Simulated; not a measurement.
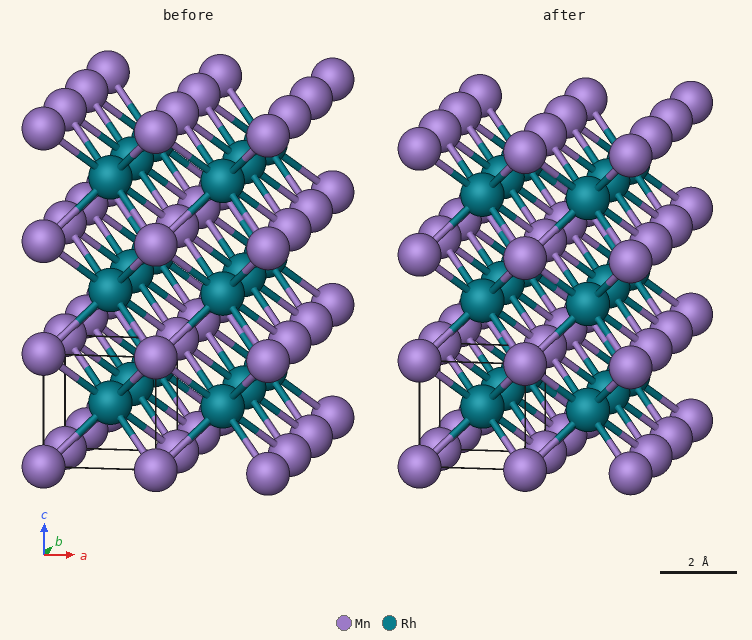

Left: a crystal of MnRh (set up in Pm-3m). Right: the same structure after one change, at the same scale. Style: ball-and-stick. Shown: the cell of the calculation, repeated 2 × 3 × 3 with one cell outlined, slightly off an axis.

Computed with an electronic-structure code, DFT PBE, scalar-relativistic, plane waves, PAW. (plane-wave cutoff 420 eV; k-point mesh 14 × 14 × 14; occupations gaussian; smearing width 0.1 eV; collinear spin)

> Which change leads from the left to the right?

Equal strain along all axes, −6.0 %, is applied. Symmetry leaves the atoms no freedom, so this is a single point.

> And its effect?

The energy rises by 324 meV per atom. The pressure goes from 0.0 to 52.3 GPa. All forces vanish by symmetry. The absolute magnetisation per cell goes from 4.16 to 3.90 μB (net moment 4.10 and 3.86 μB). Both are metals. Near-neighbour distances before and after: Mn–Rh 2.626 → 2.469 Å. The space group stays Pm-3m (No. 221).

Time and hardware: of two of the runs behind this (PBE single point; inputs of 2 atoms), the shorter needed 13 s of wall time and the longer 19 s, on one thread (processor not recorded). The program was a development build.
